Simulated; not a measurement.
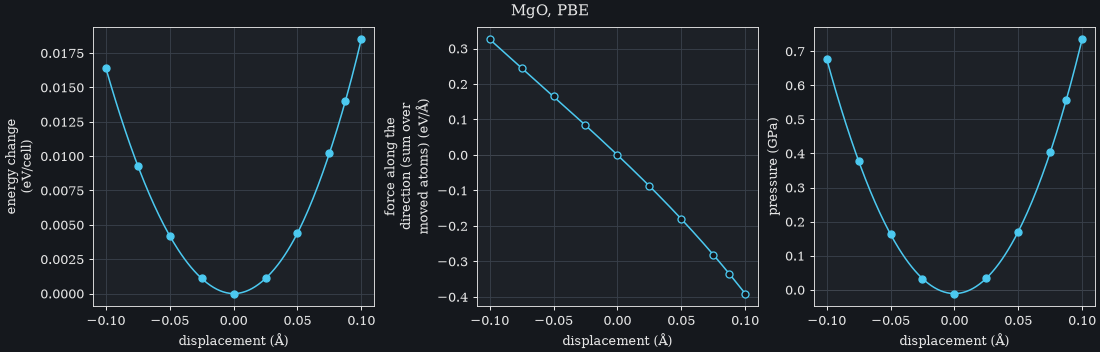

Plotted: energy change, force along the direction (sum over moved atoms) and pressure against displacement for MgO, space group P-6m2 (No. 187).

The given structure:
```yaml
crystal:
  lattice:
    - [2.93772, 0.00000, 0.00000]
    - [-1.46886, 2.54414, 0.00000]
    - [0.00000, 0.00000, 2.67979]
  atoms:
    - { symbol: Mg, position: [0.00000, 0.00000, 0.00000] }
    - { symbol: O, position: [0.33333, 0.66667, 0.50000] }
```

Calculation: all atoms of one element of a crystal moved along a line, all else fixed, by plane-wave density functional theory with PAW datasets, free energies less that of the undisturbed cell, pressure positive in compression; scalar-relativistic. Level: PBE, no spin polarisation.

wave cutoff 420 eV; k mesh 12×12×8; occupations Gaussian; smearing width 0.05 eV; k shift (0, 0, 0) (mesh steps); start relaxed; moved element Mg; direction (−0.6796, −0.3923, −0.6199) (Cartesian unit vector).

**Is the starting structure at a minimum along this coordinate?**

Yes: the energy rises on both sides of the starting structure, which is therefore a minimum along this path.

**Read off the course of the force along the direction (sum over moved atoms).**

It falls from 0.3259 eV/Å at displacement −0.1000 Å to −0.3906 eV/Å at 0.1000 Å, and changes sign near 0.000 Å.

**What does the pressure do across the range?**

It goes from 0.677 GPa at displacement −0.1000 Å to 0.735 GPa at 0.1000 Å, not monotonically, with a low of −0.011 GPa at 0.0000 Å.

Run times: 10 of the runs behind this (PBE single point; inputs of 2 atoms) took 1 to 4.8 s of wall time each (median 3.5 s), on one thread of Intel Xeon 6975P-C (Granite Rapids). Launch command: `dft run input.yaml --threads 1 --pin off --max-ram 2560MiB --backend cpu --events-out ev --progress --plain --runs-dir out`. The hosts were shared, and the program was a development build.
